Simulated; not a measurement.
LaGa15P16 (cell with a defect)

The calculation's input:

```
crystal:
  lattice:
    - [-5.5051169769, 5.5051169769, 5.5051169769]
    - [5.5051169769, -5.5051169769, 5.5051169769]
    - [5.5051169769, 5.5051169769, -5.5051169769]
  atoms:
    - { symbol: La, position: [0.5, 0.5, 0.0] }
    - { symbol: Ga, position: [0.5, 0.75, 0.75] }
    - { symbol: Ga, position: [0.5, 0.0, 0.5] }
    - { symbol: Ga, position: [0.75, 0.25, 0.0] }
    - { symbol: Ga, position: [0.5, 0.25, 0.25] }
    - { symbol: Ga, position: [0.75, 0.5, 0.75] }
    - { symbol: Ga, position: [0.75, 0.75, 0.5] }
    - { symbol: Ga, position: [0.0, 0.0, 0.0] }
    - { symbol: Ga, position: [0.75, 0.0, 0.25] }
    - { symbol: Ga, position: [0.0, 0.25, 0.75] }
    - { symbol: Ga, position: [0.0, 0.5, 0.5] }
    - { symbol: Ga, position: [0.25, 0.75, 0.0] }
    - { symbol: Ga, position: [0.0, 0.75, 0.25] }
    - { symbol: Ga, position: [0.25, 0.0, 0.75] }
    - { symbol: Ga, position: [0.25, 0.25, 0.5] }
    - { symbol: Ga, position: [0.25, 0.5, 0.25] }
    - { symbol: P, position: [0.25, 0.5, 0.0] }
    - { symbol: P, position: [0.25, 0.75, 0.75] }
    - { symbol: P, position: [0.25, 0.0, 0.5] }
    - { symbol: P, position: [0.5, 0.25, 0.0] }
    - { symbol: P, position: [0.25, 0.25, 0.25] }
    - { symbol: P, position: [0.5, 0.5, 0.75] }
    - { symbol: P, position: [0.5, 0.75, 0.5] }
    - { symbol: P, position: [0.75, 0.0, 0.0] }
    - { symbol: P, position: [0.5, 0.0, 0.25] }
    - { symbol: P, position: [0.75, 0.25, 0.75] }
    - { symbol: P, position: [0.75, 0.5, 0.5] }
    - { symbol: P, position: [0.0, 0.75, 0.0] }
    - { symbol: P, position: [0.75, 0.75, 0.25] }
    - { symbol: P, position: [0.0, 0.0, 0.75] }
    - { symbol: P, position: [0.0, 0.25, 0.5] }
    - { symbol: P, position: [0.0, 0.5, 0.25] }
  host:
    lattice:
      - [0.0, 2.7525584885, 2.7525584885]
      - [2.7525584885, 0.0, 2.7525584885]
      - [2.7525584885, 2.7525584885, 0.0]
    atoms:
      - { symbol: Ga, position: [0.0, 0.0, 0.0] }
      - { symbol: P, position: [0.25, 0.25, 0.25] }
basis:
  ecutwfc: 420
  xc_grid: 2
kpoints:
  mp_grid: { grid: [2, 2, 2], shift: [0.5, 0.5, 0.5] }
hamiltonian:
  xc: pbe
scf:
  occupations: { method: gaussian, width: 0.02 }
output:
  forces: true
  stress: false
  eigenvalues: true
  charged_corrections: { defect_position: [0.5, 0.5, 0.0] }
  write_density: true
  write_potential: true
  elf: true
  volumetric_format: npy
relax:
  adjacent_minimum: "off"
  f_tol: 0.03
  max_steps: 40
```

Run with:

```sh
dft run input.yaml --threads 8 --pin off --max-ram 16384MiB --backend cpu --events-out ev --progress --plain --runs-dir out
```

The fields are those of the relaxed geometry.

All numbers below come from an electronic-structure code, DFT PBE, scalar-relativistic, plane waves, PAW.

### What can the converged valence pseudo-density and electron localisation function tell about the bonding?

Ga–P (2.34 Å): ρ is about 0.53 e/Å³ halfway; the ELF peaks at about 0.90 in the valence shell of P, 0.8 Å from its nucleus, and is about 0.75 at the midpoint.
La–P (2.75 Å): ρ is about 0.42 e/Å³ halfway; the ELF peaks at about 0.90 in the valence shell of P, 0.8 Å from its nucleus, and drops to about 0.40 between the two atoms.

### Metal or insulator at this level of theory?

It is gapped, with a Kohn–Sham gap of 1.9 eV at the computed k-points, an upper bound to the gap of this method.

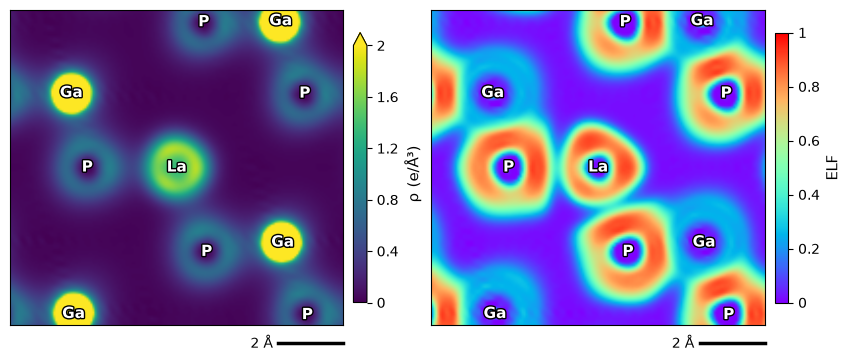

Computed valence pseudo-density and electron localisation function on the (001) plane of the calculation cell, in this order. 

In a PAW calculation such maps are meaningful between the atoms, not at the nuclei.

The PBE relaxation behind this (32 atoms in its input) needed 32 s on 8 threads of Arm Neoverse V2, with a peak memory of 1.5 GiB. The machine was shared with other jobs. The program was a development build.
